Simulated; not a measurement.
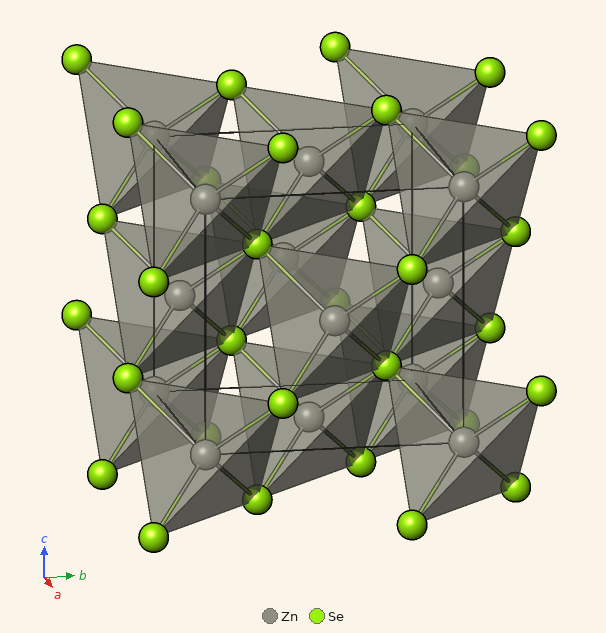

The crystal in a polyhedral representation, seen slightly off an axis. The conventional unit cell is drawn as a box. Some neighbours outside the box are added.

ZnSe, space group F-43m (No. 216), a = 5.85 Å, b = 5.85 Å, c = 5.85 Å, α = 90.00°, β = 90.00°, γ = 90.00°.

Electronic-structure method: DFT PBE, scalar-relativistic, plane waves, PAW. Parameters: E_cut = 420 eV, k-points about 0.23 Å⁻¹ apart, no spin polarisation.

### What is the band gap, if any?

A semiconductor at this level, with a gap of 0.92 eV on the k-mesh (the true edges may lie between mesh points, so the gap can be somewhat smaller).

### How large is ε∞?

ε∞ averages 7.6.

The cell started as a structure as deposited in the Crystallography Open Database. Earlier steps of the study may have refined or changed the cell and positions. The program was used for an electronic-structure calculation on it.

Timing: the PBE phonon run behind this took 87 s of wall time on one thread of Arm Neoverse V1, with a peak memory of 0.76 GiB. The host was shared with other jobs. The program was a development build.
